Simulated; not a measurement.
**Nudged elastic band, with input and output: C₂₈O (part 3 of 3)**

The same run, continued: C₂₈O (defect cell, 29 atoms in the cell); DFT PBE, scalar-relativistic, plane waves, PAW, no spin polarisation; cutoff 420 eV, 4×4×3 k-mesh, Gaussian smearing of 0.1 eV. The structure derives from a Materials Project entry. It belongs to a series of runs on one base structure; here: climbing-image band for the jump of O by 0.67 A.

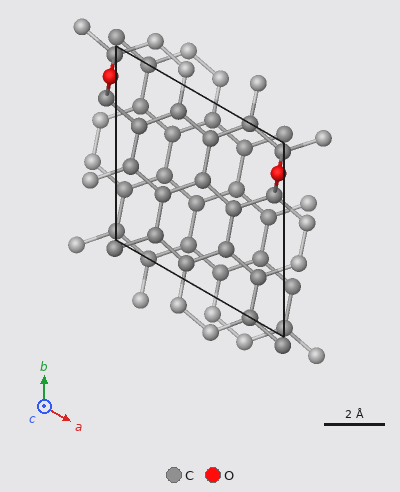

Fig. 1: The structure as given in the input (ball-and-stick view of the cell of the calculation, along the c axis; neighbours outside the cell are drawn fainter).

### Output, continued
```
--- NEB band (7 images, 17 band iterations, 635 SCF iterations) ---
  forward barrier  = 0.657808 eV
  backward barrier = 0.657809 eV
  lagrangian_above_aufbau_ev (what the smearing adds, to first order; not taken off the barriers): saddle image -0.002257 eV, end points -0.001722 and -0.001722 eV
  climbing image's point = of an order that was not read
  energies are F+E_penalty+E_count in eV, relative to image 0
  image     s (Å)  Δ vs image 0  max|band force component| (eV/Å)
      0    0.0000      0.000000                                 —
      1    0.7257      0.000830                          3.395e-3
      2    1.4515      0.016364                          2.473e-2
  *   3    2.1773      0.657808                          3.454e-3
      4    3.0067      0.003220                          3.827e-3
      5    3.8359      0.000861                          3.560e-4
      6    4.6653     -0.000000                                 —
  climbing-image geometry (image 3):
  cell:  # Å, volume = 312.2141 Å³
    - [6.1663319712, 2.1360800542, 0.0]
    - [-1.2332663942, -6.4082401623, 0.0]
    - [0.0, 0.0, -8.4654495156]
  atoms:
    - { symbol: C, position: [0.14564313192267384, 0.706408537690341, 0.7110133399049591] }
    - { symbol: C, position: [0.5709742699754472, 0.8515887745136894, 0.7059621573846111] }
    - { symbol: C, position: [0.28500007844853814, 0.4227227326916592, 0.7038741254074884] }
    - { symbol: C, position: [0.0011828038536239338, -0.0004372789470024706, 0.711154098682957] }
    - { symbol: C, position: [0.7080957439975296, 0.5619730546993217, 0.7111822915116378] }
    - { symbol: C, position: [0.4277793612666597, 0.1365890400493702, 0.706125135878654] }
    - { symbol: C, position: [0.8559295952182095, 0.2796971871722159, 0.7061121775363949] }
    - { symbol: C, position: [0.14242063566529836, 0.718507457683566, 0.2610357792648599] }
    - { symbol: C, position: [0.5711190903148973, 0.8613060988848881, 0.2603804893757445] }
    - { symbol: C, position: [0.28532977131581694, 0.4327840668364313, 0.26011483235690497] }
    - { symbol: C, position: [-0.0004057759706437295, 0.0041443693721182305, 0.2609256209761127] }
    - { symbol: C, position: [0.7139592620019181, 0.5756828287241551, 0.26104229042835375] }
    - { symbol: C, position: [0.42805449869729245, 0.14698533107045966, 0.26036970726949266] }
    - { symbol: C, position: [0.8567961022245443, 0.2900566166224274, 0.2604296711825811] }
    - { symbol: C, position: [0.09556645582674986, 0.47097049070599645, 0.7058824476210873] }
    - { symbol: C, position: [0.522521611554323, 0.6121219397998767, 0.705899186015639] }
    - { symbol: C, position: [0.23674187759206602, 0.18506819238327815, 0.7059842089461208] }
    - { symbol: C, position: [0.9516010923050167, 0.7559943628220591, 0.7483656760585337] }
    - { symbol: C, position: [0.6625125385867774, 0.3256882945663634, 0.7068655143189313] }
    - { symbol: C, position: [0.3817833714022002, 0.897129373768954, 0.706703848302516] }
    - { symbol: C, position: [0.8103675964455975, 0.045079511202839234, 0.7068171901189579] }
    - { symbol: C, position: [0.332851839187722, 0.6708897563193532, 0.2603633030428628] }
    - { symbol: C, position: [0.761559208873829, 0.8136971494346406, 0.2609399108557823] }
    - { symbol: C, position: [0.4759068880825219, 0.38525761984101514, 0.2603538292201136] }
    - { symbol: C, position: [0.1900129129151546, 0.9565446055625577, 0.26091062659522385] }
    - { symbol: C, position: [0.9044029151411339, 0.5280939396211284, 0.2610401328952505] }
    - { symbol: C, position: [0.6186619011926763, 0.0994531444503885, 0.26019537764538975] }
    - { symbol: C, position: [0.04722059106549046, 0.2422053520924776, 0.260322320535863] }
    - { symbol: O, position: [0.948785381996935, 0.7561867467154325, -0.08530107593302211] }
```

### The last band as extended XYZ (Å, eV, eV/Å)
```
29
Lattice="6.1663 2.1361 0.0000 -1.2333 -6.4082 0.0000 0.0000 0.0000 -8.4654" Properties=species:S:1:pos:R:3:forces:R:3 image=0 energy=-7590.43763
C     0.0391   -3.9126   -6.0793    0.0014  -0.0030  -0.0009
C     2.4802   -3.9561   -6.0508    0.0013  -0.0041   0.0001
C     1.2597   -1.8058   -5.9956    0.0037  -0.0006  -0.0002
C     0.0130    0.2902   -6.3177    0.0005  -0.0038   0.0059
C     3.6860   -1.7889   -6.0610   -0.0023   0.0002  -0.0007
C     2.4700    0.3250   -6.0282    0.0007  -0.0048  -0.0002
C     4.9383    0.3270   -6.0194   -0.0019   0.0003  -0.0001
C    -0.0384   -4.5718   -2.1540   -0.0007  -0.0004  -0.0001
C     2.4284   -4.5713   -2.1496    0.0011  -0.0008   0.0003
C     1.1949   -2.4355   -2.1477    0.0002   0.0011   0.0000
C    -0.0384   -0.2990   -2.1544    0.0003  -0.0002   0.0002
C     3.6615   -2.4356   -2.1530    0.0009  -0.0003   0.0001
C     2.4278   -0.2992   -2.1495   -0.0001  -0.0002   0.0006
C     4.8946   -0.2997   -2.1484    0.0003   0.0001  -0.0001
C     0.0211   -2.5221   -6.0194    0.0010   0.0015  -0.0002
C     2.4893   -2.5200   -6.0282   -0.0008   0.0051   0.0001
C     1.2733   -0.4061   -6.0613    0.0024  -0.0011   0.0000
C     4.9463   -2.4852   -6.3176   -0.0010   0.0093   0.0118
C     3.6996   -0.3892   -5.9955   -0.0043  -0.0001  -0.0002
C     1.2459   -4.6472   -6.0508   -0.0003   0.0031   0.0003
C     4.9203    1.7176   -6.0795   -0.0039   0.0031  -0.0011
C     1.1946   -3.8597   -2.1494    0.0009  -0.0001  -0.0001
C     3.6615   -3.8593   -2.1541   -0.0001  -0.0006   0.0001
C     2.4284   -1.7235   -2.1488   -0.0007  -0.0004   0.0003
C    -0.0385   -5.9955   -2.1547   -0.0001   0.0002   0.0004
C     4.8947   -1.7238   -2.1526    0.0004  -0.0006  -0.0004
C     3.6613    0.4127   -2.1479    0.0003   0.0010   0.0002
C    -0.0384   -1.7231   -2.1491    0.0009   0.0002   0.0000
O     4.9462   -3.2330    0.8912   -0.0002  -0.0040  -0.0160
29
Lattice="6.1663 2.1361 0.0000 -1.2333 -6.4082 0.0000 0.0000 0.0000 -8.4654" Properties=species:S:1:pos:R:3:forces:R:3 image=1 energy=-7590.43680
C     0.0524   -4.0406   -6.0746   -0.0002   0.0006   0.0001
C     2.4934   -4.0842   -6.0463   -0.0003   0.0002  -0.0002
C     1.2729   -1.9338   -5.9915   -0.0003   0.0005  -0.0003
C     0.0262    0.1623   -6.3135   -0.0004  -0.0011   0.0010
C     3.6991   -1.9169   -6.0563   -0.0004   0.0006   0.0001
C     2.4831    0.1969   -6.0239   -0.0004   0.0001  -0.0002
C     4.9514    0.1990   -6.0152   -0.0004   0.0005  -0.0002
C    -0.0465   -4.4312   -2.1576    0.0003  -0.0003   0.0002
C     2.4204   -4.4305   -2.1547    0.0003  -0.0003   0.0002
C     1.1868   -2.2947   -2.1523    0.0003  -0.0003   0.0002
C    -0.0465   -0.1584   -2.1617    0.0004  -0.0003   0.0003
C     3.6534   -2.2950   -2.1564    0.0003  -0.0003   0.0003
C     2.4197   -0.1585   -2.1545    0.0004  -0.0003   0.0002
C     4.8865   -0.1588   -2.1525    0.0004  -0.0003   0.0002
C     0.0343   -2.6500   -6.0151   -0.0003   0.0002  -0.0002
C     2.5024   -2.6480   -6.0237   -0.0003   0.0004  -0.0003
C     1.2865   -0.5342   -6.0573    0.0000  -0.0001   0.0003
C     4.9595   -2.6131   -6.3123   -0.0003   0.0012   0.0003
C     3.7127   -0.5172   -5.9911   -0.0004   0.0001  -0.0003
C     1.2590   -4.7752   -6.0463   -0.0003   0.0003  -0.0003
C     4.9335    1.5896   -6.0754   -0.0006  -0.0001   0.0003
C     1.1866   -3.7190   -2.1533    0.0004  -0.0003   0.0002
C     3.6535   -3.7187   -2.1597    0.0004  -0.0003   0.0003
C     2.4203   -1.5828   -2.1530    0.0003  -0.0003   0.0002
C    -0.0466   -5.8549   -2.1607    0.0003  -0.0003   0.0002
C     4.8866   -1.5831   -2.1551    0.0004  -0.0003   0.0002
C     3.6532    0.5534   -2.1527    0.0003  -0.0003   0.0002
C    -0.0465   -1.5823   -2.1548    0.0003  -0.0003   0.0002
O     4.9594   -3.3603    0.8953   -0.0003   0.0006  -0.0035
29
Lattice="6.1663 2.1361 0.0000 -1.2333 -6.4082 0.0000 0.0000 0.0000 -8.4654" Properties=species:S:1:pos:R:3:forces:R:3 image=2 energy=-7590.42126
C     0.0257   -4.1623   -6.0180    0.0018   0.0358  -0.0087
C     2.4655   -4.2070   -6.0020    0.0017   0.0284  -0.0206
C     1.2433   -2.0548   -5.9575    0.0082   0.0393   0.0020
C    -0.0021    0.0495   -6.2798   -0.0040   0.0142  -0.1688
C     3.6694   -2.0380   -6.0015   -0.0016   0.0371   0.0052
C     2.4544    0.0742   -5.9855   -0.0045   0.0283  -0.0061
C     4.9241    0.0777   -5.9796   -0.0022   0.0356  -0.0030
C    -0.0100   -4.3020   -2.2006    0.0004  -0.0003   0.0070
C     2.4569   -4.3014   -2.1993   -0.0006  -0.0007   0.0042
C     1.2232   -2.1655   -2.1967    0.0001  -0.0005   0.0043
C    -0.0100   -0.0293   -2.2062    0.0004  -0.0008   0.0031
C     3.6898   -2.1658   -2.2005   -0.0001  -0.0003   0.0076
C     2.4562   -0.0293   -2.1987    0.0004  -0.0007   0.0047
C     4.9230   -0.0296   -2.1972    0.0000  -0.0002   0.0060
C     0.0067   -2.7725   -5.9737   -0.0012   0.0409   0.0022
C     2.4730   -2.7700   -5.9771    0.0069   0.0306  -0.0025
C     1.2562   -0.6539   -6.0300    0.0182   0.0168  -0.0313
C     4.9311   -2.7307   -6.2608    0.0035   0.0691   0.0569
C     3.6838   -0.6387   -5.9488    0.0015   0.0326   0.0276
C     1.2319   -4.8983   -5.9982   -0.0142   0.0358  -0.0144
C     4.9079    1.4695   -6.0453   -0.0258   0.0159  -0.0360
C     1.2232   -3.5897   -2.1973    0.0005  -0.0005   0.0056
C     3.6899   -3.5896   -2.2041   -0.0001  -0.0005   0.0045
C     2.4566   -1.4535   -2.1974   -0.0002  -0.0001   0.0054
C    -0.0102   -5.7257   -2.2040    0.0003  -0.0008   0.0042
C     4.9231   -1.4538   -2.1987   -0.0001  -0.0003   0.0086
C     3.6896    0.6827   -2.1974   -0.0001  -0.0005   0.0044
C    -0.0100   -1.4531   -2.1996    0.0000  -0.0009   0.0037
O     4.9294   -3.4290    0.9290    0.0105  -0.4532   0.1243
29
Lattice="6.1663 2.1361 0.0000 -1.2333 -6.4082 0.0000 0.0000 0.0000 -8.4654" Properties=species:S:1:pos:R:3:forces:R:3 image=3 energy=-7589.77982
C     0.0269   -4.2157   -6.0190    0.0025  -0.0018   0.0015
C     2.4706   -4.2375   -5.9763    0.0006   0.0014   0.0002
C     1.2361   -2.1001   -5.9586    0.0003  -0.0011  -0.0002
C     0.0078    0.0053   -6.0202    0.0023   0.0006  -0.0015
C     3.6733   -2.0887   -6.0205    0.0005  -0.0011  -0.0006
C     2.4694    0.0385   -5.9777    0.0018   0.0002  -0.0001
C     4.9330    0.0360   -5.9776    0.0000   0.0000   0.0001
C    -0.0079   -4.3001   -2.2098    0.0000   0.0002   0.0002
C     2.4595   -4.2995   -2.2042    0.0001   0.0002   0.0000
C     1.2257   -2.1639   -2.2020   -0.0001   0.0002   0.0000
C    -0.0076   -0.0274   -2.2089   -0.0001   0.0002  -0.0002
C     3.6925   -2.1640   -2.2098    0.0000   0.0001   0.0001
C     2.4583   -0.0276   -2.2041    0.0000   0.0002   0.0000
C     4.9256   -0.0286   -2.2047    0.0001   0.0004   0.0001
C     0.0085   -2.8140   -5.9756   -0.0004   0.0006  -0.0002
C     2.4671   -2.8065   -5.9758   -0.0009  -0.0012   0.0003
C     1.2316   -0.6803   -5.9765   -0.0018   0.0001  -0.0006
C     4.9355   -2.8119   -6.3353    0.0013   0.0011   0.0034
C     3.6836   -0.6719   -5.9839   -0.0006   0.0005   0.0003
C     1.2478   -4.9335   -5.9826   -0.0021  -0.0003   0.0001
C     4.9414    1.4421   -5.9835   -0.0013  -0.0017  -0.0005
C     1.2251   -3.5882   -2.2041    0.0001   0.0003   0.0001
C     3.6925   -3.5876   -2.2090    0.0000   0.0002   0.0000
C     2.4595   -1.4522   -2.2040   -0.0001   0.0003   0.0000
C    -0.0080   -5.7239   -2.2087    0.0000   0.0002   0.0000
C     4.9256   -1.4523   -2.2098    0.0000   0.0002   0.0003
C     3.6922    0.6842   -2.2027    0.0000   0.0004   0.0000
C    -0.0075   -1.4512   -2.2037    0.0000   0.0002   0.0000
O     4.9179   -2.8191    0.7221   -0.0026  -0.0007  -0.0026
29
Lattice="6.1663 2.1361 0.0000 -1.2333 -6.4082 0.0000 0.0000 0.0000 -8.4654" Properties=species:S:1:pos:R:3:forces:R:3 image=4 energy=-7590.43440
C     0.1095   -4.2132   -6.0459    0.0014  -0.0006  -0.0003
C     2.5480   -4.2169   -6.0138    0.0005  -0.0010  -0.0009
C     1.3079   -2.1036   -5.9818    0.0007  -0.0010  -0.0006
C     0.0935    0.0068   -6.0644    0.0004  -0.0019  -0.0007
C     3.7468   -2.0721   -6.3037    0.0006  -0.0008  -0.0043
C     2.5489    0.0526   -6.0055   -0.0001  -0.0004  -0.0006
C     5.0016    0.0507   -6.0361    0.0002  -0.0011  -0.0012
C    -0.0403   -4.3325   -2.1672   -0.0002   0.0006   0.0011
C     2.4269   -4.3324   -2.1646   -0.0003   0.0007   0.0010
C     1.1934   -2.1966   -2.1630   -0.0003   0.0006   0.0010
C    -0.0403   -0.0603   -2.1657   -0.0003   0.0006   0.0010
C     3.6600   -2.1966   -2.1748   -0.0003   0.0006   0.0011
C     2.4265   -0.0604   -2.1629   -0.0003   0.0007   0.0010
C     4.8932   -0.0610   -2.1666   -0.0003   0.0007   0.0010
C     0.0746   -2.8113   -6.0135    0.0007  -0.0009  -0.0008
C     2.5133   -2.8151   -6.0475    0.0019  -0.0010  -0.0031
C     1.3069   -0.6729   -6.0053    0.0016  -0.0008  -0.0009
C     5.0427   -2.8206   -6.3019   -0.0005  -0.0003  -0.0032
C     3.7623   -0.6273   -6.0656    0.0021  -0.0021  -0.0031
C     1.3148   -4.9248   -5.9812    0.0010  -0.0013  -0.0003
C     5.0204    1.4653   -6.0360    0.0017  -0.0001  -0.0012
C     1.1932   -3.6207   -2.1636   -0.0003   0.0006   0.0010
C     3.6599   -3.6203   -2.1705   -0.0003   0.0006   0.0011
C     2.4270   -1.4848   -2.1667   -0.0003   0.0006   0.0010
C    -0.0402   -5.7565   -2.1639   -0.0003   0.0006   0.0011
C     4.8930   -1.4846   -2.1730   -0.0003   0.0006   0.0011
C     3.6601    0.6516   -2.1635   -0.0003   0.0006   0.0010
C    -0.0400   -1.4845   -2.1631   -0.0003   0.0007   0.0010
O     4.3968   -2.4474    0.9048   -0.0082   0.0046   0.0069
29
Lattice="6.1663 2.1361 0.0000 -1.2333 -6.4082 0.0000 0.0000 0.0000 -8.4654" Properties=species:S:1:pos:R:3:forces:R:3 image=5 energy=-7590.43676
C     0.2212   -4.3123   -6.0578    0.0001  -0.0004   0.0000
C     2.6598   -4.3161   -6.0254    0.0001  -0.0004   0.0000
C     1.4197   -2.2027   -5.9930    0.0001  -0.0004   0.0000
C     0.2054   -0.0923   -6.0762    0.0001  -0.0004   0.0000
C     3.8583   -2.1711   -6.3150    0.0003  -0.0005  -0.0002
C     2.6607   -0.0466   -6.0167    0.0001  -0.0004   0.0000
C     5.1134   -0.0484   -6.0478    0.0001  -0.0004   0.0000
C    -0.1538   -4.2228   -2.1559   -0.0001   0.0004   0.0001
C     2.3133   -4.2227   -2.1523   -0.0001   0.0004   0.0000
C     1.0797   -2.0869   -2.1506   -0.0001   0.0004   0.0000
C    -0.1539    0.0495   -2.1548   -0.0001   0.0004   0.0000
C     3.5464   -2.0869   -2.1602   -0.0001   0.0004   0.0000
C     2.3128    0.0494   -2.1509   -0.0001   0.0004   0.0000
C     4.7796    0.0488   -2.1537   -0.0001   0.0004   0.0000
C     0.1864   -2.9104   -6.0252    0.0001  -0.0004   0.0000
C     2.6250   -2.9143   -6.0588    0.0001  -0.0004  -0.0001
C     1.4187   -0.7720   -6.0167    0.0001  -0.0003   0.0000
C     5.1544   -2.9197   -6.3138    0.0000  -0.0003   0.0000
C     3.8740   -0.7263   -6.0769    0.0001  -0.0005  -0.0001
C     1.4266   -5.0239   -5.9926    0.0001  -0.0004   0.0000
C     5.1322    1.3661   -6.0479    0.0001  -0.0004   0.0000
C     1.0795   -3.5110   -2.1517   -0.0001   0.0004   0.0000
C     3.5463   -3.5107   -2.1578   -0.0001   0.0004   0.0000
C     2.3133   -1.3750   -2.1532   -0.0001   0.0004   0.0000
C    -0.1539   -5.6468   -2.1534   -0.0001   0.0004   0.0000
C     4.7795   -1.3749   -2.1595   -0.0001   0.0004   0.0001
C     3.5464    0.7613   -2.1511   -0.0001   0.0004   0.0000
C    -0.1536   -1.3746   -2.1515   -0.0001   0.0004   0.0000
O     4.5075   -2.5459    0.8938    0.0001  -0.0003   0.0003
29
Lattice="6.1663 2.1361 0.0000 -1.2333 -6.4082 0.0000 0.0000 0.0000 -8.4654" Properties=species:S:1:pos:R:3:forces:R:3 image=6 energy=-7590.43763
C     0.3076   -4.4338   -6.0610    0.0013   0.0019  -0.0007
C     2.7462   -4.4377   -6.0282   -0.0044   0.0020  -0.0002
C     1.5061   -2.3242   -5.9956   -0.0021  -0.0028  -0.0002
C     0.2919   -0.2137   -6.0793   -0.0032   0.0001  -0.0010
C     3.9446   -2.2925   -6.3177   -0.0037   0.0015   0.0059
C     2.7471   -0.1680   -6.0194    0.0011   0.0013  -0.0001
C     5.1999   -0.1699   -6.0508   -0.0043   0.0010   0.0001
C    -0.2402   -4.0892   -2.1530   -0.0007  -0.0006   0.0001
C     2.2268   -4.0890   -2.1495   -0.0001   0.0002   0.0006
C     0.9932   -1.9532   -2.1477    0.0009  -0.0008   0.0000
C    -0.2403    0.1831   -2.1540    0.0000   0.0008  -0.0001
C     3.4600   -1.9533   -2.1544   -0.0004  -0.0001   0.0002
C     2.2262    0.1831   -2.1484   -0.0001  -0.0003  -0.0001
C     4.6931    0.1826   -2.1496   -0.0013  -0.0005   0.0003
C     0.2728   -3.0319   -6.0282    0.0048  -0.0019   0.0001
C     2.7115   -3.0357   -6.0613   -0.0021  -0.0015   0.0000
C     1.5051   -0.8933   -6.0194    0.0009  -0.0017  -0.0002
C     5.2407   -3.0410   -6.3176    0.0086  -0.0036   0.0118
C     3.9604   -0.8477   -6.0795    0.0045   0.0018  -0.0011
C     1.5130   -5.1454   -5.9955    0.0020   0.0037  -0.0002
C     5.2187    1.2446   -6.0508    0.0027  -0.0013   0.0003
C     0.9930   -3.3774   -2.1488    0.0000   0.0008   0.0003
C     3.4598   -3.3771   -2.1547    0.0002   0.0000   0.0004
C     2.2268   -1.2413   -2.1491   -0.0003  -0.0009   0.0000
C    -0.2404   -5.5131   -2.1526   -0.0007   0.0000  -0.0004
C     4.6931   -1.2413   -2.1541   -0.0004   0.0004   0.0001
C     3.4598    0.8950   -2.1479    0.0007  -0.0008   0.0002
C    -0.2401   -1.2408   -2.1494   -0.0005  -0.0007  -0.0001
O     4.5932   -2.6671    0.8912   -0.0033   0.0021  -0.0160
```

### Key numbers

- outcome: converged
- highest image above the start: 0.658 eV
- highest image above the end: 0.658 eV
- electrons treated: 118
- wall time: 20 min (CPU time 54 min)
- peak memory: 3.8 GiB

The order of the saddle point was not checked.

Hardware: 4 threads of Intel Xeon Platinum 8488C (Sapphire Rapids). The host was shared with other jobs. The program was a development build.
